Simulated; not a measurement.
This input was run:

```
crystal:
  lattice:
    - [3.8031347584, 0.0, 0.0]
    - [0.0, 3.8031347584, 0.0]
    - [0.0, 0.0, 3.8031347584]
  atoms:
    - { symbol: "Y", position: [0.5, 0.5, 0.5] }
    - { symbol: Mg, position: [0.0, 0.0, 0.0] }
basis:
  ecutwfc: 500
kpoints:
  mp_grid: { grid: [12, 12, 12] }
  band_path:
    path:
      - [[0.0, 0.0, 0.0], [0.0, 0.5, 0.0], [0.5, 0.5, 0.0], [0.0, 0.0, 0.0], [0.5, 0.5, 0.5], [0.0, 0.5, 0.0]]
      - [[0.5, 0.5, 0.5], [0.5, 0.5, 0.0]]
    npoints: 14
hamiltonian:
  xc: r2scan
scf:
  occupations: { method: gaussian, width: 0.1 }
  n_extra_bands: 6
output:
  forces: true
  stress: true
  eigenvalues: true
  populations: true
  dos: { projected: true, de: 0.02, nscf_kmesh: { grid: [18, 18, 18] } }
  bader: true
  write_density: true
  write_potential: true
  elf: true
  volumetric_format: npy
```

Command:
```bash
dft run input.yaml --threads 1 --pin off --max-ram 2560MiB --backend cpu --events-out ev --progress --plain --runs-dir out
```

Predict the main features of the band structure and density of states. The path is Γ–X–M–Γ–R–X|R–M.

A metal: 2 bands cross the Fermi level along this path. At M the nearest levels lie 0.17 eV below and 2.33 eV above the Fermi level. The density of states at the Fermi level is about 2.3 per eV and cell (mean within 0.25 eV), or 1.1 per atom. By projected weight, the states within 0.3 eV of the Fermi level are Y almost alone; the projections cover about 75 % of the total there.

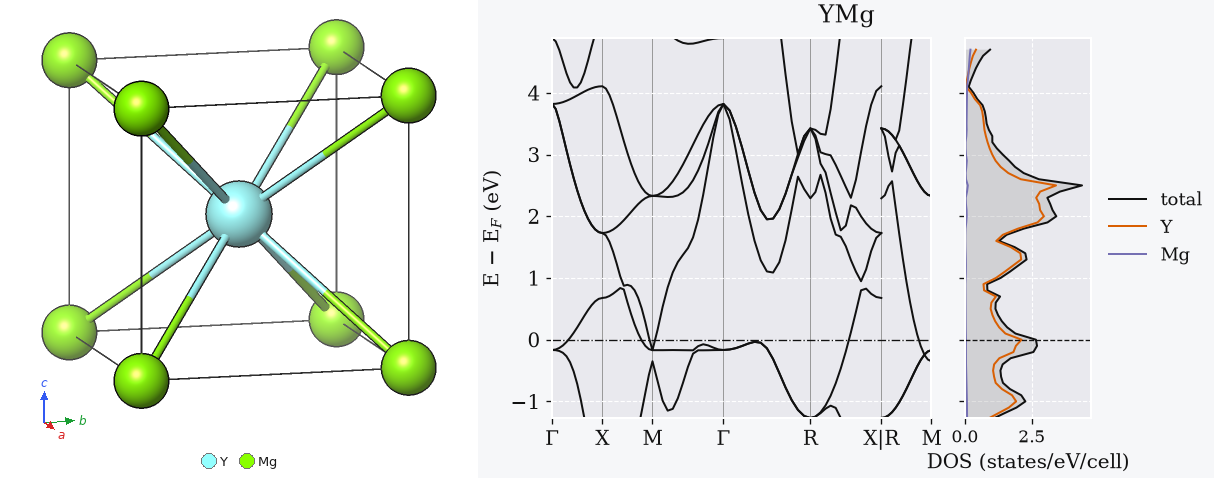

Band structure and density of states, beside the structure. Energies are counted from the Fermi level. The partial curves are projected on Löwdin-orthogonalised atomic shells.

Timing: the r2SCAN single point behind this (2 atoms in its input) needed 32 s on one thread of Arm Neoverse V1. The host was shared with other jobs. The program was a development build.
